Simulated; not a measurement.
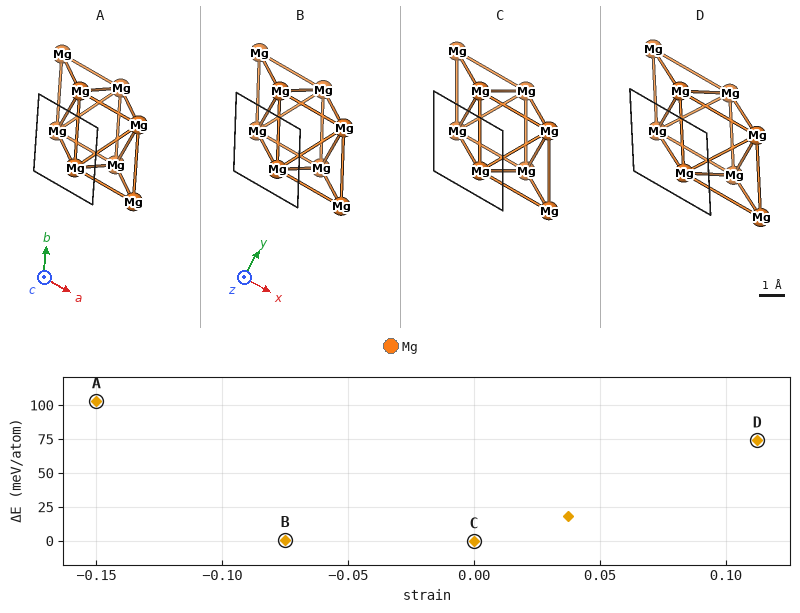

Solid Mg (P6_3/mmc): the cell is strained along x alone, with the atoms kept at their fractional coordinates. x, y and z are the Cartesian axes of the input. The lettered frames are marked on the plot. A ball-and-stick model of the cell of the calculation, repeated 2 × 2 × 1 with one cell outlined, seen along the c axis.

All numbers below come from DFT LDA, scalar-relativistic, plane waves, PAW. Settings: plane-wave cutoff 420 eV; k-point mesh 18 × 18 × 10; occupations gaussian; smearing width 0.15 eV; no spin polarisation. Energies (free energies at the smearing named) are counted from the cell as listed in its source, which wasn't relaxed.

> What does the scan show?

Of the computed points the lowest is at the strain 0.00, 0.0 meV/atom. At the ends of the scan the energy is 103.2 meV/atom (−0.15) and 74.3 meV/atom (0.1125). The unrelaxed reference is under a pressure of −2.5 GPa, which tilts the curve. The distortion takes the space group from P6_3/mmc to Cmcm. At the strain −0.15 the cell of the drawing goes a 3.209 → 2.728 Å, b 3.209 → 3.096 Å, γ 120.0° → 116.1°.

The computed points:

| strain | ΔE (meV/atom) |
| --- | --- |
| −0.1500 | 103.2 |
| −0.0750 | 1.0 |
| 0.0000 | 0.0 |
| 0.0375 | 18.2 |
| 0.1125 | 74.3 |

Cost: 5 of the runs behind this (LDA single point; inputs of 2 atoms) took 5.9 to 18 s of wall time each (median 14 s), on one thread (processor not recorded). Launch command: `dft run input.yaml --threads 1 --pin off --max-ram 1228MiB --backend cpu --events-out ev --progress --plain --runs-dir out`. The program was a development build.
